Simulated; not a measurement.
Band-structure calculation of LaCuSb2 (part 1 of 2)

- system: LaCuSb2 (P4/nmm, 8 atoms in the cell)
- method: DFT PBE, spin-orbit coupling, plane waves, PAW

The structure derives from a Materials Project entry. Figures and captions count atoms from 1; the log counts them from 0 in places.

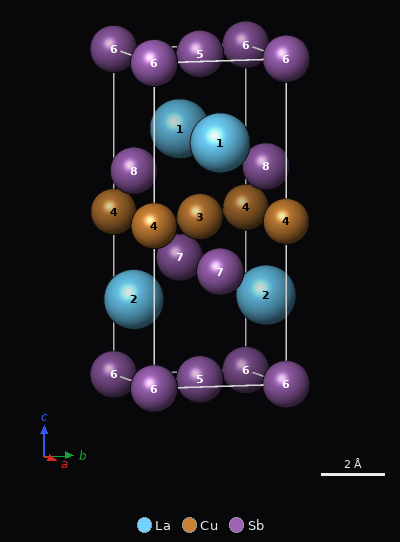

Fig. 1: The structure as given in the input (spheres-only view of the cell of the calculation, seen slightly off an axis; atoms are numbered from 1 in the order of the input).

## Input
```yaml
crystal:
  lattice:
    - [4.4003561009, 0.0, 0.0]
    - [0.0, 4.4003561009, 0.0]
    - [0.0, 0.0, 10.4201550264]
  atoms:
    - { symbol: La, position: [0.0, 0.5, 0.7480118253] }
    - { symbol: La, position: [0.5, 0.0, 0.2519881747] }
    - { symbol: Cu, position: [0.5, 0.5, 0.5] }
    - { symbol: Cu, position: [0.0, 0.0, 0.5] }
    - { symbol: Sb, position: [0.5, 0.5, 0.0] }
    - { symbol: Sb, position: [0.0, 0.0, 0.0] }
    - { symbol: Sb, position: [0.0, 0.5, 0.3524497905] }
    - { symbol: Sb, position: [0.5, 0.0, 0.6475502095] }
basis:
  ecutwfc: 420
kpoints:
  mp_grid: { grid: [8, 8, 4] }
  band_path:
    path:
      - [[0.0, 0.0, 0.0], [0.0, 0.5, 0.0], [0.5, 0.5, 0.0], [0.0, 0.0, 0.0], [0.0, 0.0, 0.5], [0.0, 0.5, 0.5], [0.5, 0.5, 0.5], [0.0, 0.0, 0.5]]
      - [[0.0, 0.5, 0.0], [0.0, 0.5, 0.5]]
      - [[0.5, 0.5, 0.0], [0.5, 0.5, 0.5]]
    npoints: 10
hamiltonian:
  xc: pbe
scf:
  occupations: { method: gaussian, width: 0.1 }
output:
  forces: true
  stress: true
  eigenvalues: true
  populations: true
  dos: { projected: true, de: 0.02 }
  bader: false
  write_density: true
  write_potential: true
  elf: true
  volumetric_format: npy
magnetization:
  noncollinear: true
  spin_orbit: true
```

Command:
```bash
dft run input.yaml --threads 4 --pin off --max-ram 10240MiB --backend cpu --events-out ev --progress --plain --runs-dir out
```

## Output
```
La: projections on atomic orbitals take those of the free atom [Kr 4d10] 4f0 5s2 5p6 5d1 6s2, of charge +0.00 (hamiltonian.pseudopotentials.projection_atoms); the dataset's partial waves leave at most 8.5e-6 of an orbital's norm unspanned inside its sphere
Engine: dft, x86_64-unknown-linux-gnu
Pseudopotentials: kind: paw_fr
Pseudopotential: La, paw_fr, valence charge 11, recommended cutoff 420 eV (normal), La.paw#standard-fr
Pseudopotential: Cu, paw_fr, valence charge 19, recommended cutoff 420 eV (normal), Cu.paw#standard-fr
Pseudopotential: Sb, paw_fr, valence charge 15, recommended cutoff 420 eV (normal), Sb.paw#standard-fr
Functional definition: PBE
  parameter kappa = 0.804
  parameter beta = 0.06672455060314922
  exchange = pbe_x(kappa = kappa, mu = beta*pi^2/3)
  correlation = pbe_c(beta = beta)
non-collinear run that drives no moment, with spin-orbit: no starting moment large enough to seed its density (crystal.atoms[].spin), no starting occupations that ask for one, no magnetisation constraint and no magnetic field, so the semilocal B_xc is pinned to zero
Crystal: 8 atoms, lattice volume = 201.767 Å³
Basis set: ecut = 420 eV, 3963 PW (Γ), exchange–correlation on 60×60×144 points (8 copies of the dense FFT grid, shifted against one another)
Bands: 144, of which v1, the nominal top of the filled ones, is band 120 counted from 1 (119 counted from 0)
Symmetry: 16 space group operations + 16 with time reversal
Magnetic group: BNS 129.412 (UNI 1072), of the structure as read, at distance tolerance 5.9e-5 Å
k-points: 45 of 256
Projection manifold: j_resolved (fully-relativistic pseudo-atomic orbitals)
Non-local potential: La, projectors of the file, l = 0: 3, l = 1: 4, l = 2: 4, l = 3: 6
Non-local potential: Cu, projectors of the file, l = 0: 3, l = 1: 4, l = 2: 6, l = 3: 2
Non-local potential: Sb, projectors of the file, l = 0: 2, l = 1: 4, l = 2: 4, l = 3: 4
PAW form: soft (Blöchl's): semilocal exchange-correlation on the pseudo side does not see the compensation charge
PAW one-centre angular grid: La, 590 points (default); XC on 64 Gauss nodes
PAW one-centre angular grid: Cu, 590 points (default); XC on 64 Gauss nodes
PAW one-centre angular grid: Sb, 590 points (default); XC on 96 Gauss nodes
Initial density: superposition of atomic densities (chi_scale 0.1, normalization cell, long waves kept (reshape's long-wave potential 0.04 eV rms))
Initial wavefunctions: pseudopotential atomic-orbital guess
Functional: x = pbe(κ = 0.804, μ = 0.2195149727645171), c = pbe(β = 0.06672455060314922)
SCF iter   1: F=—  HF=-51733.408599 eV  |F-HF|=—  |Δ(HF+E_count)|=         —  Δρ=7.66e-1  dr2=1.63e3  dr2_m=0.00e0 (ungated)  ethr=3.10e-3  |M|=0.00e0 ∫|m|=0.00e0 μB  |m|>n=0.0e0 m-floor=0.0e0 τ_xc=0.0e0  β_m=0.30  ⟨swp⟩=6.0  Hψ=13806  notcnv=0
preconditioner: auto → Kerker (q_TF=auto, 2.502 Å⁻¹)  [metal: Δε(μ)=0.004 eV  Ē_g=6.143 eV  σ=0.100 eV  W_gap=0.02  n_scr=56 (ndim 8)  ℏωp=20.2 eV  f_vac=0.000  D(μ)=26.95/eV (n_scr^D=420)]
spin=Noncollinear: Kerker preconditioning applied to the charge; magnetization (m_x, m_y, m_z) channels mix plain (no charge-response kernel on spin).
SCF iter   2: F=—  HF=-51788.722907 eV  |F-HF|=—  |Δ(HF+E_count)|=    5.53e1  Δρ=3.51e-1  dr2=1.60e2  dr2_m=0.00e0 (ungated)  ethr=3.10e-3  |M|=0.00e0 ∫|m|=0.00e0 μB  |m|>n=0.0e0 m-floor=0.0e0 τ_xc=0.0e0  β_m=0.26  ⟨swp⟩=13.7  Hψ=21751  notcnv=0  defer=130
SCF iter   3: F=—  HF=-51736.365700 eV  |F-HF|=—  |Δ(HF+E_count)|=    5.24e1  Δρ=2.16e-1  dr2=7.07e1  dr2_m=0.00e0 (ungated)  ethr=3.10e-3  |M|=0.00e0 ∫|m|=0.00e0 μB  |m|>n=0.0e0 m-floor=0.0e0 τ_xc=0.0e0  β_m=0.52  ⟨swp⟩=4.0  Hψ=7887  notcnv=0  defer=788
SCF iter   4: F=—  HF=-51719.689288 eV  |F-HF|=—  |Δ(HF+E_count)|=    1.67e1  Δρ=7.93e-2  dr2=1.60e1  dr2_m=0.00e0 (ungated)  ethr=3.10e-3  |M|=0.00e0 ∫|m|=0.00e0 μB  |m|>n=0.0e0 m-floor=0.0e0 τ_xc=0.0e0  β_m=0.76  ⟨swp⟩=4.3  Hψ=7799  notcnv=0  defer=802
SCF iter   5: F=—  HF=-51718.913431 eV  |F-HF|=—  |Δ(HF+E_count)|=   7.76e-1  Δρ=8.99e-2  dr2=1.65e1  dr2_m=0.00e0 (ungated)  ethr=3.10e-3  |M|=0.00e0 ∫|m|=0.00e0 μB  |m|>n=0.0e0 m-floor=0.0e0 τ_xc=0.0e0  β_m=0.64  ⟨swp⟩=3.8  Hψ=6432  notcnv=0  defer=796
SCF iter   6: F=—  HF=-51716.937413 eV  |F-HF|=—  |Δ(HF+E_count)|=    1.98e0  Δρ=5.25e-2  dr2=7.66e0  dr2_m=0.00e0 (ungated)  ethr=3.10e-3  |M|=0.00e0 ∫|m|=0.00e0 μB  |m|>n=0.0e0 m-floor=0.0e0 τ_xc=0.0e0  β_m=0.52  ⟨swp⟩=3.5  Hψ=4726  notcnv=0  defer=794
SCF iter   7: F=—  HF=-51715.886457 eV  |F-HF|=—  |Δ(HF+E_count)|=    1.05e0  Δρ=2.43e-2  dr2=2.33e0  dr2_m=0.00e0 (ungated)  ethr=3.10e-3  |M|=0.00e0 ∫|m|=0.00e0 μB  |m|>n=0.0e0 m-floor=0.0e0 τ_xc=0.0e0  β_m=0.38  ⟨swp⟩=4.3  Hψ=4662  notcnv=0  defer=790
SCF iter   8: F=—  HF=-51715.455002 eV  |F-HF|=—  |Δ(HF+E_count)|=   4.31e-1  Δρ=7.98e-3  dr2=3.64e-1  dr2_m=0.00e0 (ungated)  ethr=1.94e-3  |M|=0.00e0 ∫|m|=0.00e0 μB  |m|>n=0.0e0 m-floor=0.0e0 τ_xc=0.0e0  β_m=0.42  ⟨swp⟩=6.1  Hψ=4405  notcnv=0  defer=808
SCF iter   9: F=—  HF=-51715.389032 eV  |F-HF|=—  |Δ(HF+E_count)|=   6.60e-2  Δρ=7.05e-3  dr2=1.53e-1  dr2_m=0.00e0 (ungated)  ethr=3.03e-4  |M|=0.00e0 ∫|m|=0.00e0 μB  |m|>n=0.0e0 m-floor=0.0e0 τ_xc=0.0e0  β_m=0.55  ⟨swp⟩=6.9  Hψ=6149  notcnv=0  defer=834
SCF iter  10: F=—  HF=-51715.373960 eV  |F-HF|=—  |Δ(HF+E_count)|=   1.51e-2  Δρ=1.04e-3  dr2=4.73e-3  dr2_m=0.00e0 (ungated)  ethr=1.27e-4  |M|=0.00e0 ∫|m|=0.00e0 μB  |m|>n=0.0e0 m-floor=0.0e0 τ_xc=0.0e0  β_m=0.77  ⟨swp⟩=6.0  Hψ=5095  notcnv=0  defer=848
SCF iter  11: F=—  HF=-51715.374450 eV  |F-HF|=—  |Δ(HF+E_count)|=   4.90e-4  Δρ=1.04e-3  dr2=4.38e-3  dr2_m=0.00e0 (ungated)  ethr=3.94e-6  |M|=0.00e0 ∫|m|=0.00e0 μB  |m|>n=0.0e0 m-floor=0.0e0 τ_xc=0.0e0  β_m=0.81  ⟨swp⟩=4.3  Hψ=6538  notcnv=0  defer=804
SCF iter  12: F=—  HF=-51715.373819 eV  |F-HF|=—  |Δ(HF+E_count)|=   6.31e-4  Δρ=4.42e-4  dr2=4.47e-4  dr2_m=0.00e0 (ungated)  ethr=3.65e-6  |M|=0.00e0 ∫|m|=0.00e0 μB  |m|>n=0.0e0 m-floor=0.0e0 τ_xc=0.0e0  β_m=0.90  ⟨swp⟩=3.0  Hψ=5485  notcnv=0  defer=796
SCF iter  13: F=—  HF=-51715.373744 eV  |F-HF|=—  |Δ(HF+E_count)|=   7.55e-5  Δρ=5.98e-5  dr2=2.53e-5  dr2_m=0.00e0 (ungated)  ethr=3.72e-7  |M|=0.00e0 ∫|m|=0.00e0 μB  |m|>n=0.0e0 m-floor=0.0e0 τ_xc=0.0e0  β_m=0.85  ⟨swp⟩=2.8  Hψ=4927  notcnv=0  defer=796
SCF iter  14: F=—  HF=-51715.373751 eV  |F-HF|=—  |Δ(HF+E_count)|=   7.41e-6  Δρ=1.23e-4  dr2=2.87e-5  dr2_m=0.00e0 (ungated)  ethr=2.11e-8  |M|=0.00e0 ∫|m|=0.00e0 μB  |m|>n=0.0e0 m-floor=0.0e0 τ_xc=0.0e0  β_m=0.85  ⟨swp⟩=2.5  Hψ=5744  notcnv=0  defer=796
SCF iter  15: F=—  HF=-51715.373747 eV  |F-HF|=—  |Δ(HF+E_count)|=   3.79e-6  Δρ=2.27e-5  dr2=1.29e-6  dr2_m=0.00e0 (ungated)  ethr=2.11e-8  |M|=0.00e0 ∫|m|=0.00e0 μB  |m|>n=0.0e0 m-floor=0.0e0 τ_xc=0.0e0  β_m=0.93  ⟨swp⟩=2.1  Hψ=3660  notcnv=0  defer=796
SCF iter  16: F=-51715.373747 eV  HF=-51715.373747 eV  |F-HF|=5.48e-8  |Δ(HF+E_count)|=   1.31e-7  Δρ=4.79e-6  dr2=4.93e-8  dr2_m=0.00e0 (ungated)  ethr=8.33e-11  |M|=0.00e0 ∫|m|=0.00e0 μB  |m|>n=0.0e0 m-floor=0.0e0 τ_xc=0.0e0  ⟨swp⟩=23.8  Hψ=38531  notcnv=0
SCF 1 converged in 16 iterations: F = -51715.373747 eV  dr2 = 4.93e-8
  greatest PAW one-centre occupation: 1.000 electrons in one spin orbital (limit 2), on the Cu atom at site 3 (counted from 0), in its partial waves of l = 0
```

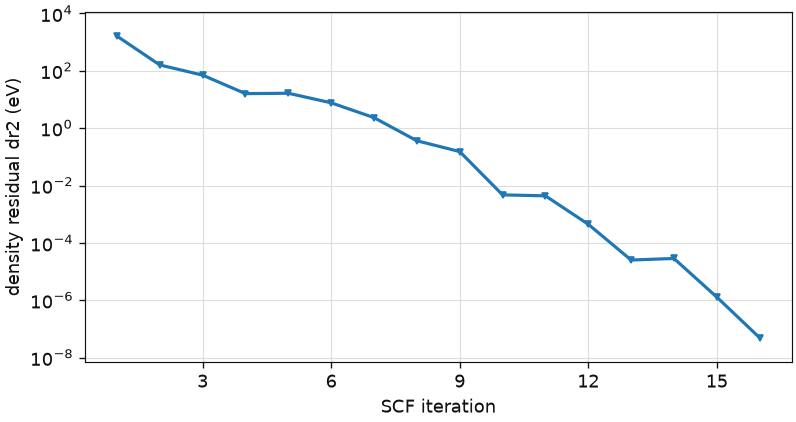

Fig. 2: Convergence of the self-consistent field: density residual dr2 against the SCF iteration. The residual falls almost steadily, with no more than small rises.

```
NSCF: frozen V_eff on 93 k-points
SCF converged after 16 iterations
Magnetization: |M| = 0.0000 μB,  M = (+0.0000, +0.0000, +0.0000) μB
Absolute magnetization: 0.0000 μB (∫|m|)
  site 0: m = (+0.0000, +0.0000, +0.0000) μB, |m| = 0.0000 μB  (R = 1.35 Å)
  site 1: m = (+0.0000, +0.0000, +0.0000) μB, |m| = 0.0000 μB  (R = 1.35 Å)
  site 2: m = (+0.0000, +0.0000, +0.0000) μB, |m| = 0.0000 μB  (R = 1.11 Å)
  site 3: m = (+0.0000, +0.0000, +0.0000) μB, |m| = 0.0000 μB  (R = 1.11 Å)
  site 4: m = (+0.0000, +0.0000, +0.0000) μB, |m| = 0.0000 μB  (R = 1.28 Å)
  site 5: m = (+0.0000, +0.0000, +0.0000) μB, |m| = 0.0000 μB  (R = 1.28 Å)
  site 6: m = (+0.0000, +0.0000, +0.0000) μB, |m| = 0.0000 μB  (R = 1.11 Å)
  site 7: m = (+0.0000, +0.0000, +0.0000) μB, |m| = 0.0000 μB  (R = 1.11 Å)
Free energy (F): -51715.373747 eV
Harris-Foulkes:  -51715.373747 eV  (|F-HF|=5.48e-8)
Internal energy: -51715.362630 eV  (E = F + TS)
E sigma→0 (E₀):  -51715.368189 eV
Entropy (-TS):   -0.011117 eV (-1.390 meV/atom)
Fermi energy:    12.015468 eV
--- Per-component energies (eV) ---
  E_band       = -1502.258147
  E_kinetic    = 1815.053505
  E_local      = -20716.346854  (includes V_loc(G=0)·N_el)
  E_nonlocal   = 2432.816691
  E_hartree    = 9456.446436
  E_xc         = -1012.472568
  E_vxc        = -912.412190  (∫ρ·V_xc dr)
  E_paw        = -32494.885093  (= ΣΔE_a)
  E_vpaw       = -3034.230139  (= ΣTr[D̂ρ^β])
  E_aug_tail   = 0.000564  (compensation charges beyond the density's cutoff)
  E_ewald      = -11195.975311
  E_smearing   = -0.011117  (= −TS)
  E_closure    = -0.000000  (closes the sum)
  Σ components = -51715.373747   (vs F -51715.373747, Δ=0.00e0)
--- Forces (eV/Å), atoms counted from 1 ---
  atom   1  La     0.00000000     0.00000000     0.01808170
  atom   2  La     0.00000000     0.00000000    -0.01808170
  atom   3  Cu     0.00000000     0.00000000     0.00000000
  atom   4  Cu     0.00000000     0.00000000     0.00000000
  atom   5  Sb     0.00000000     0.00000000     0.00000000
  atom   6  Sb     0.00000000     0.00000000    -0.00000000
  atom   7  Sb     0.00000000     0.00000000    -0.00573449
  atom   8  Sb     0.00000000     0.00000000     0.00573449
  max |Σ_I F_I| component: 1.47e-17 eV/Å
--- Stress (GPa, compression-positive) ---
        0.051977       0.000000       0.000000
        0.000000       0.051977       0.000000
        0.000000       0.000000      -0.095828
  P = ⅓ Tr σ = 0.0027 GPa (0.027 kbar)
--- Band table (eV; the first three rows and the last of 45) ---
```

A run of the PBE single point with spin-orbit coupling behind this (8 atoms in its input) took 16 min (wall time) on 4 threads of Intel Xeon at 2.5 GHz (Skylake/Cascade Lake), with a peak memory of 4.3 GiB. The host was shared, so the time is rough. The program was a development build.
